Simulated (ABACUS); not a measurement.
## Geometry relaxation of KCl (part 3 of 3)

KCl (Fm-3m, 2 atoms in the cell); Kohn-Sham DFT of a periodic cell, LDA, PseudoDojo NC SR 0.4.1 LDA stringent, no spin polarisation (ABACUS 3.10.1); cutoff 1360.57 eV, 6×6×6 k-mesh, fermi-dirac of 0.05 eV. The structure derives from an entry of the Crystallography Open Database.

Geometry of the input (Å; fractional positions):
```
0.0000  3.1465  3.1465
3.1465  0.0000  3.1465
3.1465  3.1465  0.0000
K  0.0000  0.0000  0.0000
Cl 0.5000  0.5000  0.5000
```

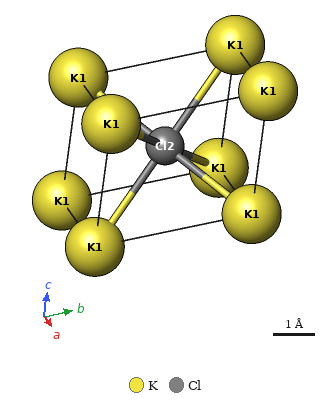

The geometry at step 1 of the log (ball-and-stick view of the cell of the calculation, seen slightly off an axis; atoms are numbered from 1 in the order of the input).

**Output, continued**
```
----------------------------------------------------------
 E_KohnSham     -92.9202761298       -1264.2452150993
 E_Harris       -92.9397530118       -1264.5102116727
 E_Fermi        0.2082350370         2.8331830269
----------------------------------------------------------

[... 5 further cycles ...]
 LCAO ALGORITHM --------------- ION=   2  ELEC=   7--------------------------------

 Density error is 0.000000017449
----------------------------------------------------------
     Energy           Rydberg                 eV
----------------------------------------------------------
 E_KohnSham     -92.9203191397       -1264.2458002787
 E_KS(sigma->0) -92.9203191397       -1264.2458002787
 E_Harris       -92.9203190744       -1264.2457993902
 E_band         -9.2515536610        -125.8738451423
 E_one_elec     -27.6395091859       -376.0548148513
 E_Hartree      19.0618661169        259.3499937034
 E_xc           -21.4348276342       -291.6357914727
 E_Ewald        -62.9078484366       -855.9051876581
 E_entropy(-TS) -0.0000000000        -0.0000000000
 E_descf        0.0000000000         0.0000000000
 E_exx          0.0000000000         0.0000000000
 E_Fermi        0.2081820671         2.8324623334
----------------------------------------------------------

 charge density convergence is achieved
 final etot is -1264.24580027866 eV
 EFERMI = 2.83246233337 eV

 STATE ENERGY(eV) AND OCCUPATIONS    NSPIN == 1
[... levels at 16 further k points ...]

 correction force for each atom along direction 1 is 0.000000
 correction force for each atom along direction 2 is -0.000000
 correction force for each atom along direction 3 is -0.000000
------------------------------------------------------------------------------------------
 TOTAL-FORCE (eV/Angstrom)
------------------------------------------------------------------------------------------
                        K1         0.0000000000         0.0000000000         0.0000000000
                       Cl1         0.0000000000         0.0000000000         0.0000000000
------------------------------------------------------------------------------------------

----------------------------------------------------------------
 TOTAL-STRESS (KBAR)
----------------------------------------------------------------
        -9.6907728233        -0.0000000000         0.0000000000
         0.0000000000        -9.6907728233         0.0000000000
         0.0000000000        -0.0000000000        -9.6907728233
----------------------------------------------------------------
 TOTAL-PRESSURE: -9.690773 KBAR

 Largest gradient in force is 0.000000 eV/A.
 Threshold is 0.005000 eV/A.

 Largest gradient in stress is 9.690773 kbar.
 Threshold is 0.500000 kbar.

 Relaxation is not converged yet!
DIRECT COORDINATES
    atom                   x                   y                   z     mag                  vx                  vy                  vz
taud_K1            0.0000000000        0.0000000000        0.0000000000  0.0000        0.0000000000        0.0000000000        0.0000000000
taud_Cl1            0.5000000000        0.5000000000        0.5000000000  0.0000        0.0000000000        0.0000000000        0.0000000000

                          Volume (Bohr^3) = 380.035835
                             Volume (A^3) = 56.315433

 Lattice vectors: (Cartesian coordinate: in unit of a_0)
            +0.000000           +3.042281           +3.042281
            +3.042281           +0.000000           +3.042281
            +3.042281           +3.042281           +0.000000
 Reciprocal vectors: (Cartesian coordinate: in unit of 2 pi/a_0)
            -0.164350           +0.164350           +0.164350
            +0.164350           -0.164350           +0.164350
            +0.164350           +0.164350           -0.164350

 -------------------------------------------
 STEP OF RELAXATION : 3
 -------------------------------------------

[... set-up of the moved cell ...]

 LCAO ALGORITHM --------------- ION=   3  ELEC=   1--------------------------------

 Density error is 0.001063420962
----------------------------------------------------------
     Energy           Rydberg                 eV
----------------------------------------------------------
 E_KohnSham     -92.9208531161       -1264.2530654005
 E_Harris       -92.9120399675       -1264.1331563623
 E_Fermi        0.2416005869         3.2871446220
----------------------------------------------------------

[... 4 further cycles ...]
 LCAO ALGORITHM --------------- ION=   3  ELEC=   6--------------------------------

 Density error is 0.000000080126
----------------------------------------------------------
     Energy           Rydberg                 eV
----------------------------------------------------------
 E_KohnSham     -92.9208603286       -1264.2531635308
 E_KS(sigma->0) -92.9208603286       -1264.2531635308
 E_Harris       -92.9208608354       -1264.2531704265
 E_band         -8.8626974321        -120.5831847267
 E_one_elec     -26.2727279552       -357.4588021945
 E_Hartree      18.5863444940        252.8801901099
 E_xc           -21.4556900252       -291.9196388647
 E_Ewald        -63.7787868422       -867.7549125815
 E_entropy(-TS) 0.0000000000         0.0000000000
 E_descf        0.0000000000         0.0000000000
 E_exx          0.0000000000         0.0000000000
 E_Fermi        0.2410810458         3.2800759029
----------------------------------------------------------

 charge density convergence is achieved
 final etot is -1264.25316353076 eV
 EFERMI = 3.28007590293 eV

 STATE ENERGY(eV) AND OCCUPATIONS    NSPIN == 1
 1/16 kpoint (Cartesian) = 0.00000 0.00000 0.00000 (1775 pws)
       1     -25.287489       0.009259
       2     -10.751351       0.009259
       3      -8.945027       0.009259
       4      -8.945027       0.009259
       5      -8.945027       0.009259
       6       1.432054       0.009259
       7       1.432054       0.009259
       8       1.432054       0.009259
       9       6.681431       0.000000
      10      10.258669       0.000000
      11      10.258669       0.000000
      12      10.258669       0.000000

 2/16 kpoint (Cartesian) = 0.02739 0.02739 0.02739 (1780 pws)
       1     -25.282565       0.074074
       2     -10.821353       0.074074
       3      -8.948726       0.074074
       4      -8.948726       0.074074
       5      -8.857274       0.074074
       6       1.024075       0.074074
       7       1.310870       0.074074
       8       1.310870       0.074074
       9       7.478222       0.000000
      10      10.355705       0.000000
      11      10.665139       0.000000
      12      10.665139       0.000000

 3/16 kpoint (Cartesian) = 0.05478 0.05478 0.05478 (1788 pws)
       1     -25.272662       0.074074
       2     -10.946541       0.074074
       3      -8.956048       0.074074
       4      -8.956048       0.074074
       5      -8.695116       0.074074
       6       0.374599       0.074074
       7       1.085627       0.074074
       8       1.085627       0.074074
       9       9.081150       0.000000
      10      10.727539       0.000000
      11      11.702254       0.000000
      12      11.702254       0.000000

 4/16 kpoint (Cartesian) = 0.08218 0.08218 0.08218 (1783 pws)
       1     -25.267691       0.037037
       2     -11.002589       0.037037
       3      -8.959670       0.037037
       4      -8.959670       0.037037
       5      -8.618781       0.037037
       6       0.093546       0.037037
       7       0.980279       0.037037
       8       0.980279       0.037037
       9      10.085488       0.000000
      10      12.223830       0.000000
      11      12.431937       0.000000
      12      12.431937       0.000000

 5/16 kpoint (Cartesian) = 0.00000 0.00000 0.05478 (1772 pws)
       1     -25.280963       0.055556
       2     -10.814499       0.055556
       3      -8.967360       0.055556
       4      -8.967360       0.055556
       5      -8.843682       0.055556
       6       0.886117       0.055556
       7       1.345550       0.055556
       8       1.345550       0.055556
       9       7.597701       0.000000
      10       9.836106       0.000000
      11      10.969318       0.000000
      12      11.055560       0.000000

 6/16 kpoint (Cartesian) = 0.02739 0.02739 0.08218 (1778 pws)
       1     -25.272830       0.222222
       2     -10.867437       0.222222
       3      -8.982333       0.222222
       4      -8.979080       0.222222
       5      -8.788686       0.222222
       6       0.530309       0.222222
       7       1.134167       0.222222
       8       1.198687       0.222222
       9       8.761441       0.000000
      10       9.838533       0.000000
      11      11.587972       0.000000
      12      11.878716       0.000000

[... levels at 10 further k points ...]

 correction force for each atom along direction 1 is 0.000000
 correction force for each atom along direction 2 is 0.000000
 correction force for each atom along direction 3 is 0.000000
------------------------------------------------------------------------------------------
 TOTAL-FORCE (eV/Angstrom)
------------------------------------------------------------------------------------------
                        K1         0.0000000000         0.0000000000         0.0000000000
                       Cl1         0.0000000000         0.0000000000         0.0000000000
------------------------------------------------------------------------------------------

----------------------------------------------------------------
 TOTAL-STRESS (KBAR)
----------------------------------------------------------------
        -0.1874114672        -0.0000000000        -0.0000000000
        -0.0000000000        -0.1874114672         0.0000000000
        -0.0000000000         0.0000000000        -0.1874114672
----------------------------------------------------------------
 TOTAL-PRESSURE: -0.187411 KBAR

 Largest gradient in force is 0.000000 eV/A.
 Threshold is 0.005000 eV/A.

 Largest gradient in stress is 0.187411 kbar.
 Threshold is 0.500000 kbar.

 Relaxation is converged!

 --------------------------------------------
 !FINAL_ETOT_IS -1264.2531635307591387 eV
 --------------------------------------------
```

**File mulliken.txt**
```
 2
CALCULATE THE MULLIkEN ANALYSIS FOR EACH ATOM
 Total charge:	16
Decomposed Mulliken populations
0                              Zeta of K              Spin 1
s                                      0              2.0014
s                                      1              0.1441
s                                      2              0.0054
SUM OVER M+Zeta                                       2.1510

pz                                     0              1.9955
px                                     0              1.9975
py                                     0              1.9964
SUM OVER M                                            5.9894
pz                                     1              0.0081
px                                     1              0.0061
py                                     1              0.0053
SUM OVER M                                            0.0195
SUM OVER M+Zeta                                       6.0089

dz^2                                   0              0.0501
dxz                                    0              0.0112
dyz                                    0              0.0117
dx^2-y^2                               0              0.0362
dxy                                    0              0.0118
SUM OVER M                                            0.1209
SUM OVER M+Zeta                                       0.1209

SUM OVER M+Zeta+L                                     8.2807

Total Charge on atom:                  K              8.2807


1                             Zeta of Cl              Spin 1
s                                      0              1.9699
s                                      1              0.0038
SUM OVER M+Zeta                                       1.9737

pz                                     0              1.8685
px                                     0              1.9292
py                                     0              1.9107
SUM OVER M                                            5.7084
pz                                     1              0.0158
px                                     1              0.0032
py                                     1              0.0044
SUM OVER M                                            0.0234
SUM OVER M+Zeta                                       5.7318

dz^2                                   0              0.0053
dxz                                    0              0.0016
dyz                                    0              0.0011
dx^2-y^2                               0              0.0037
dxy                                    0              0.0020
SUM OVER M                                            0.0137
SUM OVER M+Zeta                                       0.0137

SUM OVER M+Zeta+L                                     7.7193

Total Charge on atom:                 Cl              7.7193
```

**Trajectory as extended XYZ (Å, eV, eV/Å), 3 frames, from step=0 to step=2**
```
2
Lattice="0.0000 3.1465 3.1465 3.1465 0.0000 3.1465 3.1465 3.1465 0.0000" Properties=species:S:1:pos:R:3:forces:R:3 step=0 energy=-1264.21142 pressure_GPa=-2.03
K     0.0000    0.0000    0.0000    0.0000   0.0000   0.0000
Cl    3.1465    3.1465    3.1465    0.0000   0.0000   0.0000
2
Lattice="0.0000 3.0844 3.0844 3.0844 -0.0000 3.0844 3.0844 3.0844 -0.0000" Properties=species:S:1:pos:R:3:forces:R:3 step=1 energy=-1264.24580 pressure_GPa=-0.97
K     0.0000    0.0000    0.0000    0.0000   0.0000   0.0000
Cl    3.0844    3.0844    3.0844    0.0000   0.0000   0.0000
2
Lattice="0.0000 3.0423 3.0423 3.0423 0.0000 3.0423 3.0423 3.0423 0.0000" Properties=species:S:1:pos:R:3:forces:R:3 step=2 energy=-1264.25316 pressure_GPa=-0.02
K     0.0000    0.0000    0.0000    0.0000   0.0000   0.0000
Cl    3.0423    3.0423    3.0423    0.0000   0.0000   0.0000
```

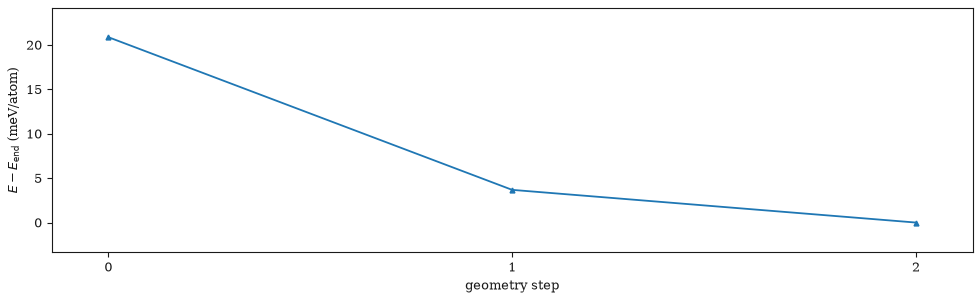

Progress of the relaxation, step by step (steps are counted from 0).

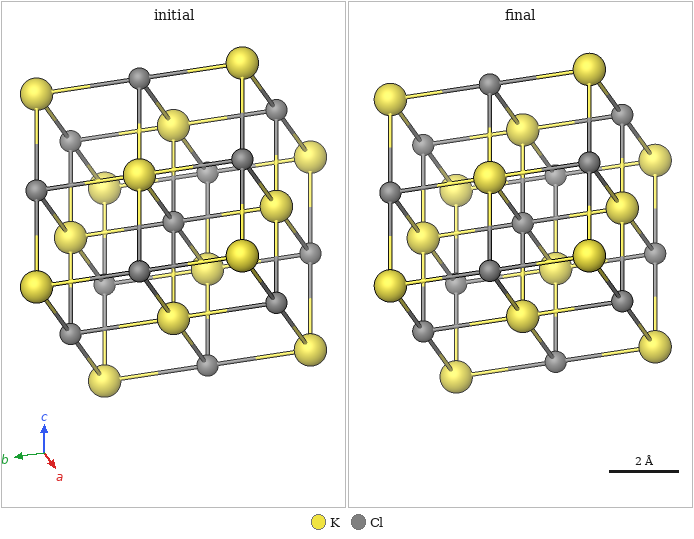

Before (left) and after (right) the relaxation, at one scale (ball-and-stick view of the cell 4 times as large as that of the calculation, set on its symmetry axes, seen at an oblique angle). No atom moves by more than 0.005 Å relative to the cell. The drawn cell changes as follows: a = b = c 6.293 → 6.085 Å (−3.3 %); the volume changes by −9.6 %. Among the contacts that change: K1–Cl2 3.146 → 3.042 Å. The space group stays Fm-3m (No. 225). After 2 geometry steps the energy has fallen by 20.9 meV per atom. All forces vanish by symmetry, so only the cell relaxes. Pressure: −2.03 GPa at the start and −0.02 GPa at the end. (Atoms are counted from 1 in the order of the input.)

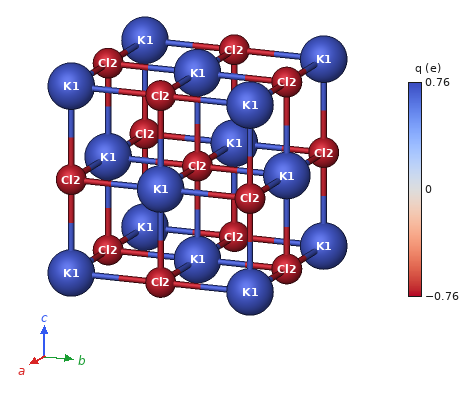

Mulliken charges, as the colour of each atom (ball-and-stick view of the cell 4 times as large as that of the calculation, set on its symmetry axes, seen slightly off an axis; atoms are numbered from 1 in the order of the input). By element: K +0.72 and Cl −0.72 e.

**Key numbers**

- outcome: converged
- space group (tolerance 0.01 Å): Fm-3m (225)
- electrons treated: 16
- free energy: −1264.2532 eV
- Fermi energy: 3.280 eV
- pressure: −0.02 GPa
- final volume: 56.32 Å³
- largest force (length of the vector) at the end: under 0.001 eV/Å
- final cell: a = 4.302 Å, b = 4.302 Å, c = 4.302 Å, α = 60.00°, β = 60.00°, γ = 60.00°
- wall time: 12 s (CPU time 48 s)
- peak memory: 0.52 GiB

**Notes**

Points of doubt noted for this run: home made orbitals.

Hardware used: 4 MPI ranks of Intel Xeon 6975P-C (Granite Rapids). The host was shared with other jobs.
